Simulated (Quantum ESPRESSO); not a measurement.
Input file:

```
&CONTROL
  calculation = 'scf'
  prefix = 'pwscf'
  outdir = './tmp'
  pseudo_dir = './pseudo'
  tprnfor = .true.
  tstress = .true.
  disk_io = 'low'
/
&SYSTEM
  ibrav = 0
  celldm(1) = 8
  nat = 4
  ntyp = 2
  ecutwfc = 45
  ecutrho = 360
  nbnd = 14
  occupations = 'smearing'
  smearing = 'fd'
  degauss = 0.00367493
/
&ELECTRONS
  conv_thr = 8d-10
  electron_maxstep = 120
  mixing_beta = 0.5
/
ATOMIC_SPECIES
N     14.0070 n_pbesol_v1.2.uspp.F.UPF
B     10.8100 b_pbesol_v1.4.uspp.F.UPF
CELL_PARAMETERS alat
  0.6032807982561   0.0000000000000   0.0000000000000
 -0.3016403991399   0.5224564969044   0.0000000000000
  0.0000000000000   0.0000000000000   0.9984497898131
ATOMIC_POSITIONS crystal
N      0.3333333333    0.6666666667    0.1252760000
N      0.6666666667    0.3333333333    0.6252760000
B      0.3333333333    0.6666666667    0.4997240000
B      0.6666666667    0.3333333333    0.9997240000
K_POINTS automatic
12 12 6 0 0 0
```

Run with:

```sh
OMP_NUM_THREADS=1 mpirun -n 2 pw.x -nk 2 -in pw.in > pw.out
OMP_NUM_THREADS=1 mpirun -n 1 pp.x -in pp_density.in > pp_density.out
OMP_NUM_THREADS=1 mpirun -n 1 pp.x -in pp_potential.in > pp_potential.out
```

Below, planes, directions and counts refer to the conventional cell (a = 2.55 Å, b = 2.55 Å, c = 4.23 Å, α = 90.00°, β = 90.00°, γ = 120.00°).

Space group P6₃mc; a cell that goes back to a database of computed crystals (as listed there, or changed since), not necessarily the ambient phase; computed pressure about −5 GPa in this cell.

Method: Kohn-Sham DFT of a periodic cell, PBEsol, GBRV 1.5 PBEsol in Quantum ESPRESSO.

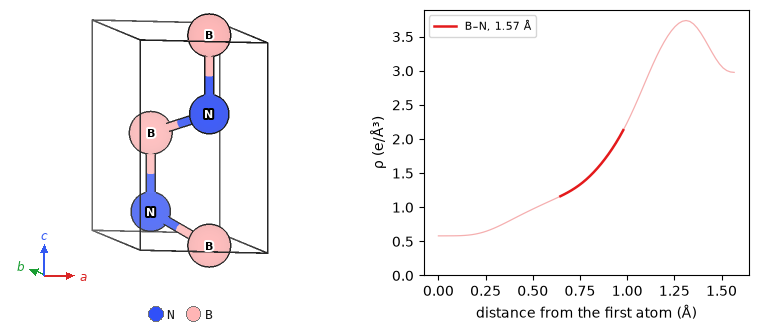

BN. Valence charge density (pseudo) along straight lines between neighbouring atoms. Thin, pale parts lie inside the atomic spheres. The structure is drawn too.

The density is the valence pseudo-density of a pseudopotential calculation; it isn't the true density close to the nuclei.

What can be read from the curves?

B–N (1.57 Å): ρ at the midpoint is about 1.4 e/Å³.

Run time: the PBEsol single point behind this (4 atoms in its input) took 10 s on 2 MPI ranks of Arm Neoverse V1. The host was shared with other jobs. Quantum ESPRESSO was version 7.5.
